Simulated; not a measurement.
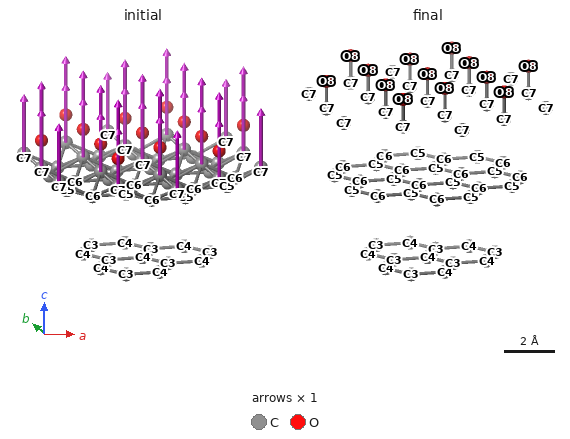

The structure of a slab of composition C$_{7}$O (cut from the P6_3/mmc phase) before (left) and after (right) a constrained relaxation, at one scale. The purple arrows give the displacements, at their true length.

The picture is a ball-and-stick view of the atoms within 5.0 Å of the atom that moves most (axes of the 3 × 3 repeat of the cell, outlined in the plane, without the vacuum), seen slightly off an axis.

Case: CO put at a hollow C-C site. The slab is the (0 0 1) face of C with CO on it. 2 atoms are held fixed.

Computed with DFT PBE+D3(BJ), scalar-relativistic, plane waves, PAW.

The input:
```yaml
crystal:
  lattice:
    - [2.464963447, 0.0, 0.0]
    - [-1.2324817235, 2.1347209645, 0.0]
    - [0.0, 0.0, 26.8905390229]
  atoms:
    - { symbol: C, position: [0.0, 0.0, 0.3160963099] }
    - { symbol: C, position: [0.3333333333, 0.6666666667, 0.3160963041] }
    - { symbol: C, position: [0.0, 0.0, 0.4414292172] }
    - { symbol: C, position: [0.6666666667, 0.3333333333, 0.4414292113] }
    - { symbol: C, position: [0.0, 0.0, 0.5667621244] }
    - { symbol: C, position: [0.3333333333, 0.6666666667, 0.5667621186] }
    - { symbol: C, position: [0.6666666667, 0.3333333333, 0.5920498287] }
    - { symbol: O, position: [0.6666666667, 0.3333333333, 0.6348157993] }
basis:
  ecutwfc: 420
kpoints:
  mp_grid: { grid: [12, 12, 1] }
hamiltonian:
  xc: pbe
  dispersion: d3bj
scf:
  occupations: { method: gaussian, width: 0.1 }
output:
  forces: true
  eigenvalues: true
relax:
  adjacent_minimum: "off"
  f_tol: 0.03
  max_steps: 70
  constraints: [{ sites: [0, 1] }]
efield:
  axis: 3
  dipole_correction: true
```

What changed between the two?

Answer. The largest moves, 2.49 Å, are those of C7 and O8. C7 goes along the normal (+c). By element the largest moves are C 2.49 Å, O 2.48 Å. The cell doesn't change. Among the contacts that change: C5–C7 1.577 → 3.463 Å, C7–O8 1.150 → 1.134 Å. Near contacts open: C5–C7 (1.58 → 3.46 Å), C6–C7 (1.58 → 3.46 Å). The energy falls by 11.795 eV per cell of the calculation in 16 accepted moves (19 points after the start). The largest force component goes from 8.7 to 0.0024 eV/Å. The line search rejected the trial steps at points 15, 17 of the run, counted from 0. 1 step only repeated the SCF at the same geometry. The run took about 110 core-seconds on a shared host.

Limits of the set-up: the periodic images lie only 2.5 Å apart, so the values are limited by the cell's size.
